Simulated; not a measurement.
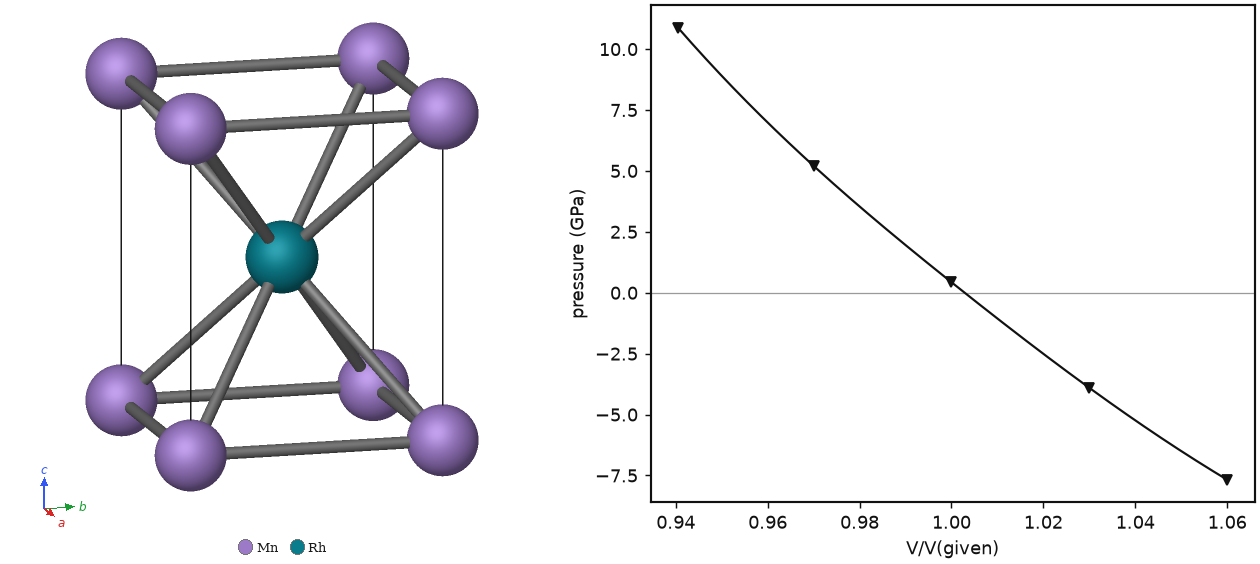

Calculation: periodic Kohn-Sham DFT of a crystal at fixed atoms, scaled to the stated factor times the given cell; pressure positive in compression. Level: PBE, collinear spin. The state reached is ferromagnetic.

method frozen-core PAW; relativity scalar; k mesh 13×13×10; occupations Fermi–Dirac; smearing width 0.03 eV; wave cutoff 420 eV; PAW set soft_2.

Cell as given: a = 2.779 Å, b = 2.779 Å, c = 3.560 Å, α = 90.00°, β = 90.00°, γ = 90.00°; 2 atoms.

Caption: Pressure against V/V(given) for MnRh, space group P4/mmm (No. 123). The conventional cell is drawn beside the plot.

V(given) is 13.75 Å³/atom.

The pressure falls from 10.9 GPa at V/V(given) 0.941 to −7.7 GPa at 1.060, and changes sign near 1.003. The volume at zero pressure from a fit of the pressures is 13.8 Å³/atom. The bulk modulus from that fit is 152 GPa.

Caveats: field gradient without spin-orbit coupling on heavy atoms; no gap: field gradients move with the k mesh; the atomic fractions, and in a volume scan the shape, are frozen while scaling, which makes layered, chain and framework solids too stiff.

Timing: 5 timed runs behind this (inputs of 2 atoms) took 18 to 36 s of wall time each (median 23 s), on one thread of Intel Xeon Platinum 8559C (Emerald Rapids). Launch command: `dft run input.yaml --threads 1 --pin off --max-ram 3072MiB --backend cpu --events-out ev --progress --plain --runs-dir out`. The hosts were shared, and the program was a development build.
